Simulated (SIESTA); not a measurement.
**Energy of VO$_{2}$ along an even scaling of the cell**

System: VO$_{2}$ (C2/m, 3 atoms in the cell).
Method: Kohn-Sham DFT of a periodic cell, PBE, PseudoDojo 0.4 standard, converted to PSML, spin-polarised (SIESTA 5.4.2).

The 7 runs differ only in the geometry, by an even scaling of the cell at fixed fractional positions. The structure derives from a Materials Project entry.

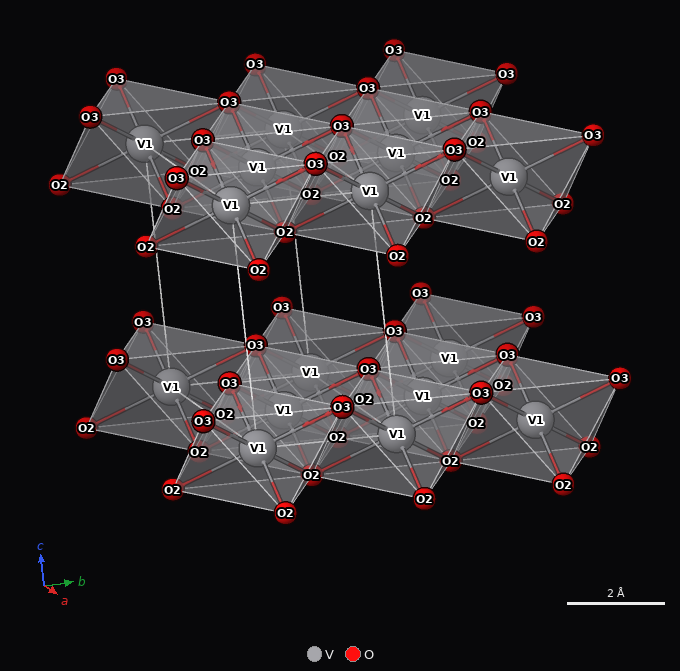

Figure 1. The structure of run 4 (polyhedral view of the cell 2 times as large as that of the calculation, set on its symmetry axes, repeated 1 × 2 × 1, seen slightly off an axis; polyhedra are completed across the faces of the cell; atoms are numbered from 1 in the order of the input).

## Input of run 4
```
SystemName                      VO2
SystemLabel                     VO2
NumberOfSpecies                 2
NumberOfAtoms                   3
%block ChemicalSpeciesLabel
  1  23 V
  2   8 O
%endblock ChemicalSpeciesLabel

LatticeConstant                 1.0 Ang
%block LatticeVectors
     2.5120750000    -1.5335970000     0.0000000000
     2.5120750000     1.5335970000     0.0000000000
    -1.5529080000     0.0000000000     4.8032290000
%endblock LatticeVectors
AtomicCoordinatesFormat         Ang
%block AtomicCoordinatesAndAtomicSpecies
     0.0000000000     0.0000000000     0.0000000000  1
     0.0740250953     0.0000000000     3.8373957127  2
     3.3972169047     0.0000000000     0.9658332873  2
%endblock AtomicCoordinatesAndAtomicSpecies

%block kgrid.MonkhorstPack
   10   0   0  0.0
    0  10   0  0.0
    0   0   6  0.0
%endblock kgrid.MonkhorstPack
XC.Functional                   GGA
XC.Authors                      PBE
PAO.BasisSize                   DZP
PAO.EnergyShift                 0.002 Ry
Mesh.Cutoff                     800 Ry
Spin                            polarized
%block DM.InitSpin
    1   2.000
    2   0.000
    3   0.000
%endblock DM.InitSpin
OccupationFunction              FD
ElectronicTemperature           0.05 eV
MaxSCFIterations                200
SCF.MustConverge                false
SCF.Mixer.Method                Pulay
SCF.Mixer.Weight                0.1
SCF.Mixer.History               10
SCF.DM.Tolerance                5.0e-05
SCF.H.Tolerance                 1.0e-03 eV
WriteForces                     true
Charge.Mulliken                 end
Charge.Hirshfeld                end
Charge.Voronoi                  end
SaveRho                         true
SaveElectrostaticPotential      true
```

Command:
```bash
siesta < VO2.fdf > VO2.out 2>&1
```

Run 6 has the same physical settings and fractional positions; its lattice vectors (Å) are:
```
   2.545132   -1.553778    0.000000
   2.545132    1.553778    0.000000
  -1.573343    0.000000    4.866437
```

## Results, with one run withheld

| run | volume per atom (Å³) | free energy per atom, from the lowest run given (meV) | pressure (GPa) |
| --- | --- | --- | --- |
| 1 | 11.596 | 9.79 | 7.50 |
| 2 | 11.843 | 1.70 | 3.11 |
| 3 | 12.090 | 0.00 | −0.83 |
| 4 | 12.336 | 4.04 | −4.36 |
| 5 | 12.583 | 13.24 | −7.54 |
| 6 | 12.830 | ? | ? |
| 7 | 13.077 | 45.04 | −12.90 |

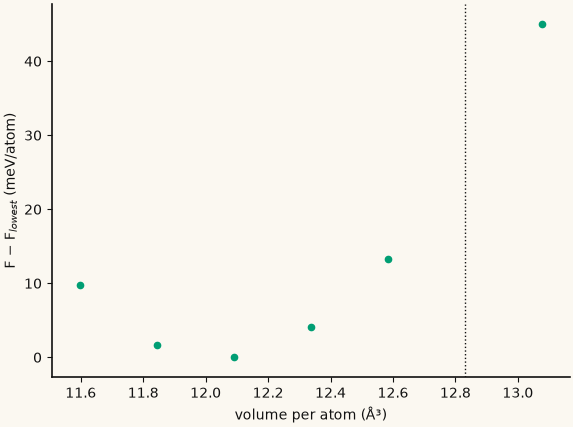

Figure 2. Free energy per atom of the runs given; the dotted line marks run 6.

Estimate the energy of run 6 from the others.

A cubic polynomial in V^(−2/3) (the Birch–Murnaghan form), fitted to the 6 runs given, misses them by at most 0.01 meV per atom. With x = V^(−2/3) − 0.18830 Å⁻², it reads F = 1.7962 − 1827.8 x + 4.3114e+05 x² + 3.5358e+05 x³ (meV per atom). At run 6 it gives 27.06 meV per atom, and the run itself gives 27.08. The slope of the fit gives a pressure −dF/dV of −10.36 GPa there, and the run prints −10.37 GPa. The fit has its minimum at 12.035 Å³ per atom, where V d²F/dV² gives 186 GPa. Cell shape and fractional positions are held, so this is the stiffness under even scaling; the relaxed bulk modulus wasn't computed and can be far lower in a crystal of layers, chains or molecules like this one.

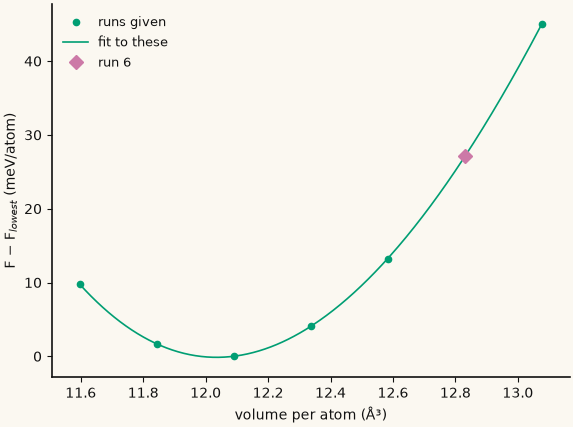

Figure 3. The fit and the withheld run.

## Some lines of the output (run 6)
```
[...]
outcell: Cell volume (Ang**3)        :     38.4893
stepf: Fermi-Dirac step function
siesta: Etot    =     -2895.236836
siesta: FreeEng =     -2895.250267
        iscf     Eharris(eV)        E_KS(eV)     FreeEng(eV)     dDmax    Ef(eV) dHmax(eV)
siesta: E_KS(eV) =            -2909.7157
siesta: E_KS - E_eggbox =     -2909.7157
siesta: Etot    =     -2909.715689
siesta: FreeEng =     -2909.732082
siesta:         Fermi =      -7.021787
siesta: Cell volume =         38.489341 Ang**3
    Orbital volume contribution        =           2.135465 eV
```

Notes: Points of doubt noted for this run: mulliken charges of long orbitals. With a small basis of atomic orbitals these values can differ much from converged plane-wave results.

Run times: 7 timed runs behind this (PBE single point; inputs of 3 atoms) needed 2.2 to 2.4 min of wall time each (median 2.3 min), on one thread of Arm Neoverse V1. The hosts were shared, so the times are rough.
